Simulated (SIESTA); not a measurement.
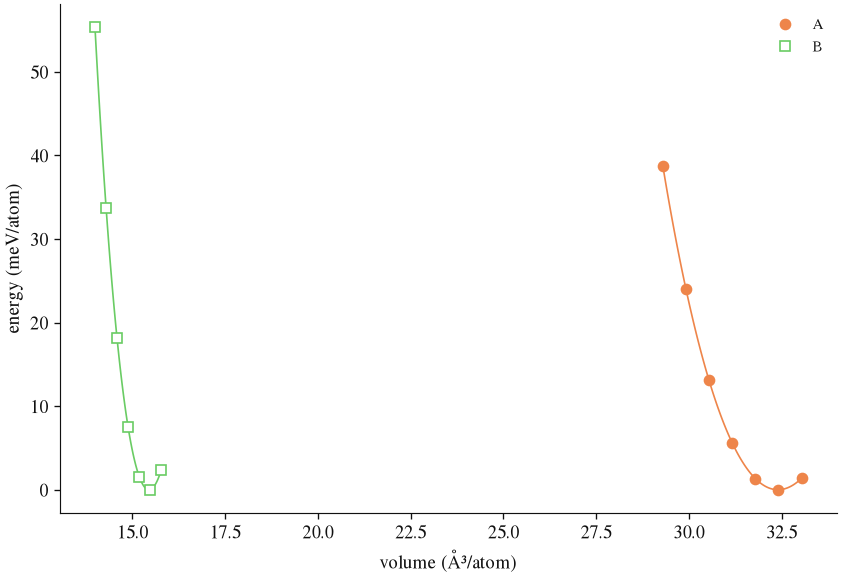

The figure compares two calculations of the energy against volume, each curve from its own zero. The first is for MgRh, space group Pm-3m (No. 221).

The cell holds 2 atoms.

Calculation (SIESTA 5.4.2): DFT in numerical atomic orbitals with pseudopotentials, no spin polarisation; energies at scaled volumes of the given cell, shape and fractions fixed, counted from the fit's minimum, third-order Birch-Murnaghan fit. Level: PBE.

k mesh 9×9×9; occupations Fermi–Dirac; smearing width 0.05 eV; potentials PseudoDojo 0.4 standard, converted to PSML; program settings basis DZP, mesh cutoff 800 Ry.

In the second, Rh is replaced by La on all its sites, which gives LaMg in the same structure. The second calculation uses k mesh 7×7×7.

### Which of A and B is the second calculation, and what did the change do?

A. The equilibrium volume rises from 15.45 to 32.40 Å³/atom (+110 %) and the bulk modulus falls from 110 to 36 GPa (−67 %).

For both, limits of the calculation: mulliken charges of long orbitals.

V0 and the bulk modulus come from third-order Birch–Murnaghan fits.

Of two timed runs behind this (PBE equation of state; inputs of 2 atoms), the shorter took 7 min of wall time and the longer 12 min, on one thread of Arm Neoverse N1 or Arm Neoverse V1. The hosts were shared with other jobs.
